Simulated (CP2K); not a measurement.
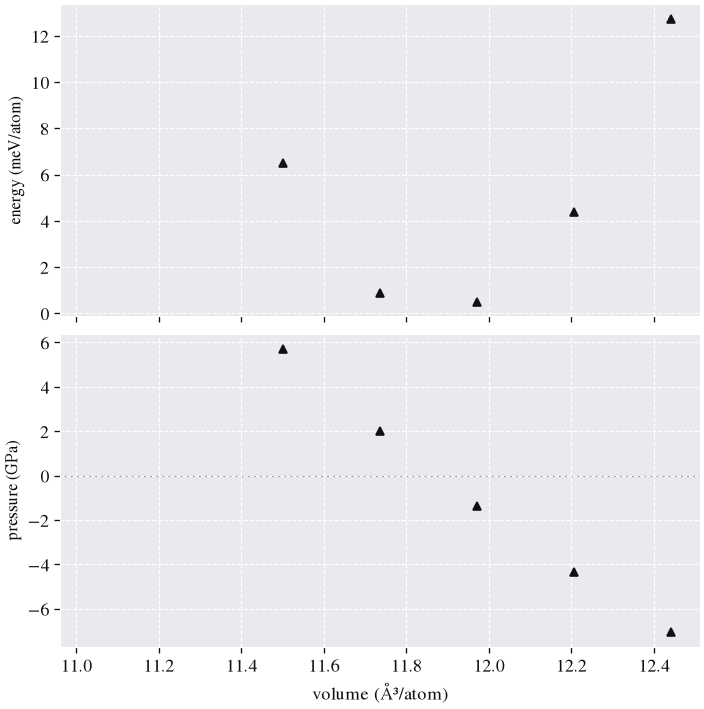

The figure shows the energy and pressure against volume for AlNi, space group Cmmm (No. 65).

Cell as given: a = 2.752 Å, b = 2.752 Å, c = 3.099 Å, α = 90.00°, β = 90.00°, γ = 90.43°; 2 atoms.

Computed with CP2K 2026.2: DFT in Gaussian orbitals with a plane-wave density, collinear spins; energies at scaled volumes of the given cell, shape and fractions fixed, counted from the fit's minimum, third-order Birch-Murnaghan fit. Level: PBEsol, collinear spin.

- k mesh: 10×10×9
- occupations: Fermi–Dirac
- smearing width: 0.05 eV
- potentials: GTH PBE with UZH TZVP basis (short range sets on d metals)
- density cutoff: 8163 eV
- program settings: ngrids 5, basis sets Ni TZVP-MOLOPT-SR-GTH-q18, basis sets Al TZVP-MOLOPT-PBE-GTH-q3, cutoff ry 600 Ry, rel cutoff ry 60 Ry

The points at volume 11.03 Å³/atom and 11.27 Å³/atom are left out of the plot. What values does the calculation give there?

```json
{"volume (Å³/atom)": "11.03", "energy (meV/atom)": "36.03", "pressure (GPa)": "14.54"}
{"volume (Å³/atom)": "11.27", "energy (meV/atom)": "17.86", "pressure (GPa)": "9.87"}
```

Caveats: the atomic fractions, and in a volume scan the shape, are frozen while scaling, which makes layered, chain and framework solids too stiff.

Cost: the PBEsol equation of state behind this (2 atoms in its input) took 16 min of wall time on one thread of Arm Neoverse V2. The host was shared, so the time is rough.
